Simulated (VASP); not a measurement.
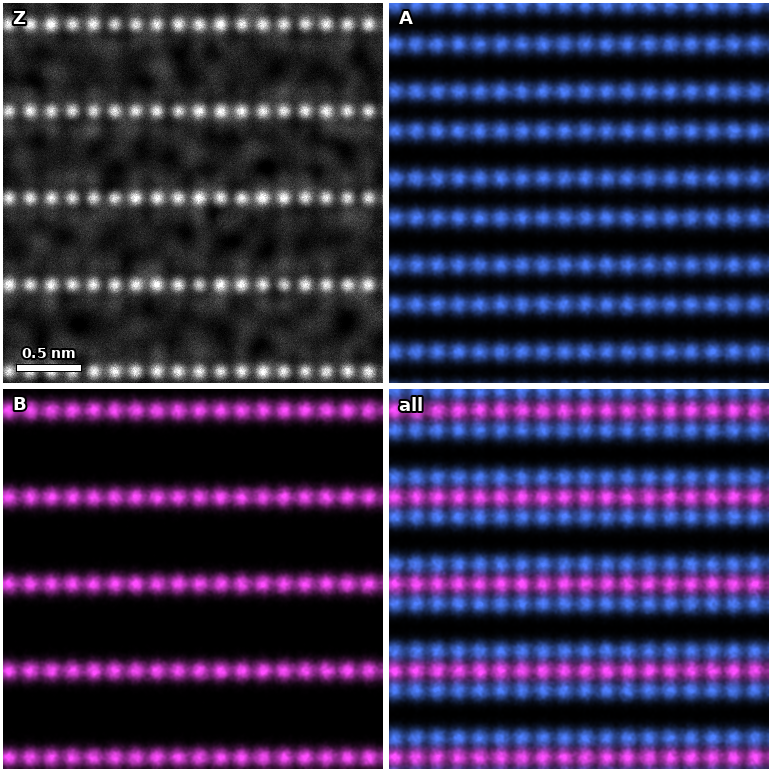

TaS2 (P6_3/mmc, No. 194) along [210]. Panel Z: Simulated incoherent Z contrast: every atom adds Z^1.7 spread by a probe of 0.89 Å full width; channelling and multiple scattering are left out. The probe carries 25 % of its weight in a tail 2.5 times as wide. Shot noise and the speckle of an amorphous layer were added. The other panels are simulated element maps (the number of atoms of one element along the beam, blurred by 1.2 Å, with counting noise; each on its own scale, no channelling); the last overlays them. Atomic positions: the geometry relaxed with VASP 6.6.1, VASP Kohn-Sham DFT of a periodic cell, PBE, VASP PAW PBE potentials, recommended.

```
Ta S
1.0
     3.34114    0.00000    0.00000
    -1.67057    2.89352    0.00000
     0.00000    0.00000   13.70182
Ta S
2 4
Direct
  0.00000 0.00000 0.75000
  0.00000 0.00000 0.25000
  0.33333 0.66667 0.36400
  0.66667 0.33333 0.86400
  0.66667 0.33333 0.63600
  0.33333 0.66667 0.13600
```

Which element does each lettered map show?

A: S, B: Ta. The projected cell (1.67 × 13.70 Å, 90°) holds 6 columns: 4 of S and 2 of Ta. No column is shared by two of the mapped elements.

Timing: the PBE cell relaxation behind this (6 atoms in its input) needed 28 min (wall time) on one MPI rank of AMD EPYC 7R13 (Zen 3). The command was `mpirun -np 1 vasp_std > vasp.out`. The host was shared with other jobs, which can slow a run.
